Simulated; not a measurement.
**Single-point calculation, with input and output: ZrS₂ (part 2 of 2)**

ZrS₂ (slab, 12 atoms in the cell); DFT PBEsol, scalar-relativistic, plane waves, PAW, no spin polarisation; cutoff 420 eV, 8×4×1 k-mesh, Gaussian smearing of 0.05 eV. The structure derives from an entry of the Crystallography Open Database. It belongs to a series of runs on one base structure; here: (1 0 1) slab cut from the bulk.

Geometry of the input (Å; fractional positions):
```
3.6278  0.0000  0.0000
-1.8139  6.6718  0.0000
0.0000  0.0000  24.9229
S  0.1700  0.3399  0.3009
S  0.4409  0.8818  0.3188
Zr 0.6109  0.2218  0.3654
S  0.7808  0.5617  0.4121
S  0.0518  0.1036  0.4300
Zr 0.2218  0.4435  0.4767
S  0.3917  0.7834  0.5233
S  0.6627  0.3253  0.5412
Zr 0.8326  0.6653  0.5879
S  0.0026  0.0052  0.6346
S  0.2736  0.5471  0.6524
Zr 0.4435  0.8870  0.6991
```

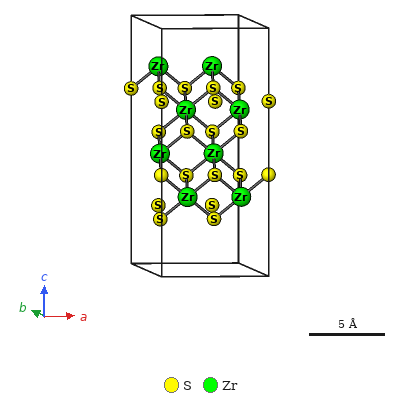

Figure 1. The input geometry (ball-and-stick view of the 2 × 1 repeat of the cell, with the vacuum cut short, seen slightly off an axis).

Log, continued:
```
SCF iter   1: F=—  HF=-23605.444750 eV  |F-HF|=—  |Δ(HF+E_count)|=         —  Δρ=1.57e-2  dr2=3.27e1  ethr=1.77e-3  p=0.521 e·Å  D=1.56e-1 V/Å  ΔV_dip=-3.89 eV  dr2_dipole=2.36e1  V_vac-E_F(+/−)=3.30/7.20 eV  ⟨swp⟩=8.9  Hψ=5177  notcnv=0  defer=3
efield: sawtooth ramp at fractional position 0.9800 (placed from the atoms, in the widest stretch of the axis that holds none; the zero of the levels goes with the place), width 0.0400; the density the first Hamiltonian is built on has a dipole p = 0.521 e·Å; the dipole correction subtracts the counter field D = 1.56e-1 V/Å, which shifts the + side's vacuum level by -3.89 eV against the − side's; the planar-averaged density in the ramp window peaks in size at 2.1e-5 e/Å³
preconditioner: auto → LDOS  [metal: Δε(μ)=0.004 eV  Ē_g=6.366 eV  σ=0.050 eV  W_gap=0.05  n_scr=82 (ndim 8)  ℏωp=12.1 eV  f_vac=0.489  D(μ)=13.18/eV (n_scr^D=78)  β→1.0]
SCF iter   2: F=—  HF=-23605.514758 eV  |F-HF|=—  |Δ(HF+E_count)|=   7.00e-2  Δρ=1.59e-2  dr2=2.49e1  ethr=1.77e-3  p=0.415 e·Å  D=1.25e-1 V/Å  ΔV_dip=-3.10 eV  dr2_dipole=1.69e1  V_vac-E_F(+/−)=3.55/6.66 eV  ⟨swp⟩=2.1  Hψ=1591  notcnv=0  defer=79
SCF iter   3: F=—  HF=-23605.154848 eV  |F-HF|=—  |Δ(HF+E_count)|=   3.60e-1  Δρ=7.34e-3  dr2=5.70e0  ethr=1.77e-3  p=0.451 e·Å  D=1.35e-1 V/Å  ΔV_dip=-3.37 eV  dr2_dipole=3.83e0  V_vac-E_F(+/−)=3.48/6.85 eV  ⟨swp⟩=2.0  Hψ=1133  notcnv=0  defer=79
SCF iter   4: F=—  HF=-23605.097664 eV  |F-HF|=—  |Δ(HF+E_count)|=   5.72e-2  Δρ=2.81e-3  dr2=3.92e-1  ethr=1.77e-3  p=0.471 e·Å  D=1.41e-1 V/Å  ΔV_dip=-3.52 eV  dr2_dipole=2.02e-1  V_vac-E_F(+/−)=3.45/6.97 eV  ⟨swp⟩=1.0  Hψ=1242  notcnv=0  defer=3
SCF iter   5: F=—  HF=-23605.091251 eV  |F-HF|=—  |Δ(HF+E_count)|=   6.41e-3  Δρ=1.09e-3  dr2=4.64e-2  ethr=4.08e-4  p=0.476 e·Å  D=1.43e-1 V/Å  ΔV_dip=-3.56 eV  dr2_dipole=2.43e-2  V_vac-E_F(+/−)=3.41/6.96 eV  ⟨swp⟩=1.0  Hψ=1018  notcnv=0  defer=62
SCF iter   6: F=—  HF=-23605.091000 eV  |F-HF|=—  |Δ(HF+E_count)|=   2.51e-4  Δρ=6.49e-4  dr2=9.58e-3  ethr=4.83e-5  p=0.478 e·Å  D=1.43e-1 V/Å  ΔV_dip=-3.58 eV  dr2_dipole=7.01e-3  V_vac-E_F(+/−)=3.37/6.94 eV  ⟨swp⟩=1.7  Hψ=1031  notcnv=0  defer=62
SCF iter   7: F=—  HF=-23605.090618 eV  |F-HF|=—  |Δ(HF+E_count)|=   3.82e-4  Δρ=2.48e-4  dr2=3.79e-3  ethr=9.98e-6  p=0.482 e·Å  D=1.44e-1 V/Å  ΔV_dip=-3.60 eV  dr2_dipole=2.70e-3  V_vac-E_F(+/−)=3.35/6.95 eV  ⟨swp⟩=1.7  Hψ=1030  notcnv=0  defer=62
SCF iter   8: F=—  HF=-23605.090639 eV  |F-HF|=—  |Δ(HF+E_count)|=   2.06e-5  Δρ=1.31e-4  dr2=5.87e-4  ethr=3.95e-6  p=0.483 e·Å  D=1.45e-1 V/Å  ΔV_dip=-3.61 eV  dr2_dipole=7.35e-5  V_vac-E_F(+/−)=3.34/6.95 eV  ⟨swp⟩=1.0  Hψ=1018  notcnv=0  defer=62
SCF iter   9: F=—  HF=-23605.090630 eV  |F-HF|=—  |Δ(HF+E_count)|=   8.71e-6  Δρ=6.25e-5  dr2=2.66e-4  ethr=6.11e-7  p=0.484 e·Å  D=1.45e-1 V/Å  ΔV_dip=-3.62 eV  dr2_dipole=1.34e-4  V_vac-E_F(+/−)=3.33/6.95 eV  ⟨swp⟩=1.9  Hψ=1241  notcnv=0  defer=62
SCF iter  10: F=—  HF=-23605.090630 eV  |F-HF|=—  |Δ(HF+E_count)|=   9.05e-8  Δρ=1.16e-5  dr2=3.05e-6  ethr=2.78e-7  p=0.485 e·Å  D=1.45e-1 V/Å  ΔV_dip=-3.62 eV  dr2_dipole=1.60e-6  V_vac-E_F(+/−)=3.33/6.95 eV  ⟨swp⟩=1.3  Hψ=1045  notcnv=0  defer=62
SCF iter  11: F=—  HF=-23605.090598 eV  |F-HF|=—  |Δ(HF+E_count)|=   3.22e-5  Δρ=6.72e-6  dr2=7.34e-7  ethr=3.17e-9  p=0.485 e·Å  D=1.45e-1 V/Å  ΔV_dip=-3.63 eV  dr2_dipole=9.64e-10  V_vac-E_F(+/−)=3.32/6.95 eV  ⟨swp⟩=2.7  Hψ=1667  notcnv=0  defer=62
SCF iter  12: F=—  HF=-23605.090598 eV  |F-HF|=—  |Δ(HF+E_count)|=   5.39e-8  Δρ=2.50e-6  dr2=1.49e-7  ethr=7.65e-10  p=0.485 e·Å  D=1.46e-1 V/Å  ΔV_dip=-3.63 eV  dr2_dipole=2.20e-8  V_vac-E_F(+/−)=3.32/6.95 eV  ⟨swp⟩=2.0  Hψ=1440  notcnv=0  defer=62
SCF iter  13: F=-23605.090598 eV  HF=-23605.090598 eV  |F-HF|=1.44e-8  |Δ(HF+E_count)|=   4.59e-8  Δρ=1.23e-6  dr2=3.72e-8  ethr=1.04e-10  p=0.485 e·Å  D=1.46e-1 V/Å  ΔV_dip=-3.63 eV  dr2_dipole=6.23e-9  V_vac-E_F(+/−)=3.32/6.95 eV  ⟨swp⟩=18.7  Hψ=8356  notcnv=0
SCF 1 converged in 13 iterations: F = -23605.090598 eV  dr2 = 3.72e-8
  greatest PAW one-centre occupation: 0.996 electrons in one spin orbital (limit 2), on the Zr atom at site 11 (counted from 0), in its partial waves of l = 0
WARN: The output density's exchange-correlation potential varies sharply where the density is thin. Do not read a vacuum level from v_tot or v_xc, or from such a field of the output density. On a cell that repeats whose density bears no net charge and no dipole along the vacuum's axis use v_es (v_loc + v_h of the components); under efield.dipole_correction with no amplitude use v_es + v_field, which holds any external_charges[].barrier, or the levels of the report's work_function block, which leave it out; under a non-zero efield.amplitude the vacuum is tilted and has no level; on a cell that repeats and bears such a dipole with no correction it is tilted too, and efield.dipole_correction with no amplitude gives each side of its ramp a level where efield: is served; in a cell that repeats whose density bears a net charge (total_charge, or a fill off its count) it is curved and has none; of a slab under crystal.periodic whose density bears no net charge use v_es, which has a level on each side, short of where the two are joined; of another it falls or rises all the way out and has none; of a slab beside external_charges read slab_vacuum_level instead, which it has where they leave it neutral. The grid or the basis barely resolves most such structure, and the values can differ between equally converged runs; as a rule a tighter scf.convergence.dr2_threshold does not remove it. Where the density itself ripples (under the LDA too) a higher basis.ecutwfc lessens it. The files hold the spikes' plane waves up to the density's cutoff. Files: v_tot_of_output_density and the like, and their columns of v_z.tsv (output.write_potential); v_xc_of_output_density and the like, and their columns of v_comp_z.tsv (output.write_potential_components). Measured: with its Gaussian average of σ = 0.25 Å subtracted twice, the exchange-correlation potential is over 0.1 eV at 21 of the grid points where the equally averaged density (valence and model cores) is under 1e-3 e/Å³, and 0.188 eV at the most among them, at an averaged density of 8.7e-4 e/Å³. The input density's (outcome.potential() and, of a run that writes arrays, v_tot and v_xc) is over 0.1 eV, so measured, at 23 points of its own thin density, 0.191 eV at the most. See output.write_potential in the manual, Limitations
SCF converged after 13 iterations
Free energy (F): -23605.090598 eV
Harris-Foulkes:  -23605.090598 eV  (|F-HF|=1.44e-8)
Internal energy: -23605.076304 eV  (E = F + TS)
E sigma→0 (E₀):  -23605.083451 eV
Entropy (-TS):   -0.014294 eV (-1.191 meV/atom)
Fermi energy:    0.611831 eV
Dipole field:    D = 0.145468 V/Å  (p = 0.484942 e·Å, saw-weighted, corrected)
Work function:   Φ+ = 3.3233 eV   Φ− = 6.9488 eV
Levels:          The Fermi level and band energies are counted from a zero that moves with the ramp; work functions are not
--- Per-component energies (eV) ---
  E_band       = -1310.464675
  E_kinetic    = 2173.833544
  E_local      = -49245.415499  (includes V_loc(G=0)·N_el)
  E_nonlocal   = 550.863187
  E_hartree    = 23513.552543
  E_xc         = -1404.768308
  E_vxc        = -1451.943473  (∫ρ·V_xc dr)
  E_paw        = -16271.598608  (= ΣΔE_a)
  E_vpaw       = -363.444715  (= ΣTr[D̂ρ^β])
  E_aug_tail   = 0.000103  (compensation charges beyond the density's cutoff)
  E_efield     = 0.035272  (sawtooth field / dipole correction)
  E_vefield    = -1.480558  (∫n·V_field dr)
  E_ewald      = 17077.262986
  E_core_change = 1.158476  (= ΣΔE_core)
  E_smearing   = -0.014294  (= −TS)
  E_closure    = -0.000000  (closes the sum)
  Σ components = -23605.090598   (vs F -23605.090598, Δ=0.00e0)
--- Forces (eV/Å), atoms counted from 1 ---
  atom   1  S      0.01247875    -0.37495947     0.67832128
  atom   2  S     -0.01642932     0.70181133     0.19149917
  atom   3  Zr     0.00475462    -0.54471025    -1.46027080
  atom   4  S     -0.00390099     0.38394741     0.46833573
  atom   5  S     -0.00031118     0.14275815     0.74796450
  atom   6  Zr     0.00327128    -0.44169396    -1.05815821
  atom   7  S      0.00009481     0.26641270     0.59696504
  atom   8  S     -0.00034287     0.13745253     0.65597280
  atom   9  Zr     0.00018534    -0.17141785    -1.47993289
  atom  10  S      0.00105372     0.11283875     1.26014287
  atom  11  S     -0.00031870     0.73432118     1.51637926
  atom  12  Zr    -0.00053541    -0.94675376    -2.11712887
  max |Σ_I F_I| component: 8.99e-5 eV/Å
--- Stress (GPa, compression-positive) ---
       -1.670553       0.005162       0.000879
        0.005162      -1.387890      -0.511438
        0.000879      -0.511438      -1.006305
  P = ⅓ Tr σ = -1.3549 GPa (-13.549 kbar)
--- Band table (eV; the first three rows and the last of 18) ---
  k-point 0: bands = ["-49.5082", "-48.9787", "-48.4380", "-47.7564", "-27.7328", "-27.5705", "-27.3162", "-27.1177", "-27.0609", "-26.9955", "-26.5692", "-26.5283", "-26.4394", "-25.8636", "-25.8414", "-25.7631", "-12.9519", "-12.2842", "-12.1379", "-11.6094", "-11.4063", "-11.0378", "-10.3940", "-10.0640", "-4.5450", "-4.5173", "-3.8566", "-3.4150", "-3.2646", "-3.1255", "-3.0518", "-2.6044", "-2.5646", "-2.4482", "-2.3427", "-2.0040", "-1.7302", "-1.7111", "-1.4304", "-1.2110", "-1.0912", "-0.5869", "-0.4308", "0.0310", "0.1471", "0.2856", "0.4258", "0.6980", "0.9392", "0.9535", "1.0485", "1.3538", "1.5611", "1.5741", "2.0380", "2.3732", "2.3853", "2.7893", "2.9954", "3.3014"]
  k-point 1: bands = ["-49.5082", "-48.9787", "-48.4380", "-47.7564", "-27.7329", "-27.5705", "-27.3162", "-27.1177", "-27.0609", "-26.9955", "-26.5692", "-26.5284", "-26.4394", "-25.8636", "-25.8415", "-25.7631", "-12.8858", "-12.3342", "-12.0919", "-11.6578", "-11.3781", "-11.0981", "-10.3668", "-10.1304", "-4.4886", "-4.2833", "-3.8086", "-3.4688", "-3.2035", "-3.0576", "-3.0311", "-2.6885", "-2.5290", "-2.5064", "-2.3689", "-2.1437", "-1.7030", "-1.6260", "-1.4434", "-1.2136", "-1.2125", "-0.6888", "-0.5701", "-0.0154", "0.0762", "0.2760", "0.4603", "0.6609", "0.7516", "0.9345", "1.0525", "1.4183", "1.5526", "1.5537", "1.9716", "2.3691", "2.3762", "2.9779", "2.9907", "3.4429"]
  k-point 2: bands = ["-49.5082", "-48.9787", "-48.4380", "-47.7564", "-27.7329", "-27.5705", "-27.3162", "-27.1177", "-27.0610", "-26.9955", "-26.5692", "-26.5284", "-26.4394", "-25.8636", "-25.8415", "-25.7631", "-12.7992", "-12.4050", "-12.0370", "-11.7119", "-11.3434", "-11.1655", "-10.3153", "-10.2217", "-4.4413", "-3.9108", "-3.8014", "-3.5549", "-3.1691", "-3.0634", "-2.9688", "-2.7187", "-2.5188", "-2.4670", "-2.4212", "-2.3053", "-1.6962", "-1.6457", "-1.5554", "-1.2153", "-1.1446", "-0.8988", "-0.5527", "-0.2002", "0.0207", "0.2661", "0.4960", "0.5260", "0.7451", "0.9290", "1.0680", "1.4568", "1.5174", "1.5330", "1.9121", "2.3540", "2.3815", "2.9859", "3.1738", "3.5680"]
  k-point 17: bands = ["-49.4982", "-48.9671", "-48.4266", "-47.7451", "-27.7164", "-27.5386", "-27.4958", "-27.2070", "-27.0845", "-27.0315", "-26.6490", "-26.5373", "-26.5012", "-25.9695", "-25.8397", "-25.8091", "-12.3139", "-12.1620", "-11.6138", "-11.4960", "-11.0653", "-10.9001", "-10.1229", "-9.9045", "-4.6176", "-4.5266", "-3.9163", "-3.6735", "-3.3781", "-3.1597", "-3.1138", "-2.8598", "-2.7316", "-2.5902", "-2.4940", "-2.2832", "-2.0884", "-2.0166", "-1.9561", "-1.6514", "-1.6098", "-1.2019", "-1.0483", "-0.9207", "-0.4450", "-0.3238", "0.1582", "0.4536", "0.6943", "0.8118", "0.8458", "1.7224", "2.0410", "2.2716", "2.3530", "2.7142", "3.1077", "3.2460", "3.6647", "3.7656"]
```

Key numbers:

```json
{"quantity": "outcome", "value": "converged"}
{"quantity": "electrons treated", "value": "96"}
{"quantity": "free energy", "value": "−23605.0906 eV"}
{"quantity": "work function, top face", "value": "3.32 eV"}
{"quantity": "work function, bottom face", "value": "6.95 eV"}
{"quantity": "Fermi energy", "value": "0.612 eV"}
{"quantity": "gap on the k-point mesh", "value": "none (metallic)"}
{"quantity": "work function (upper face)", "value": "3.32 eV"}
{"quantity": "largest force (length of the vector)", "value": "2.319 eV/Å"}
{"quantity": "hardware", "value": "1 thread of an Arm (aarch64) CPU, shared host"}
{"quantity": "wall time", "value": "99 s"}
{"quantity": "peak memory", "value": "0.86 GiB"}
```

Remarks:

The program warns: the k-point mesh lowers the symmetry that the run can use; the exchange-correlation potential is rough where the density is thin.
